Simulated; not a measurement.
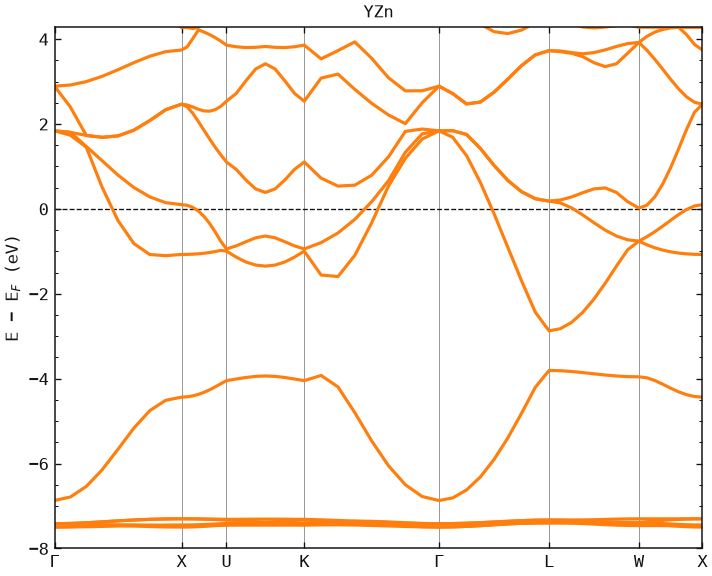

Describe the figure.

Band structure of YZn, space group Fm-3m, 2 atoms in the cell. Method: DFT, r2SCAN, all-electron PAW with datasets made for the crystal, scalar-relativistic, no spin polarisation, 11×11×11 k mesh, Fermi-Dirac smearing of 0.05 eV. Energies are counted from the Fermi level. The path runs straight from each named point to the next.

A metal: bands cross the Fermi level along this path. Bands cross the Fermi level on Γ–X, X–U, K–Γ, Γ–L, L–W and W–X, and not on U–K. At L the nearest levels lie 2.87 eV below and 0.18 eV above the Fermi level.

Run time: the run behind this (2 atoms in its input) took 13 s (wall time) on one thread (processor not recorded). The program was a development build.
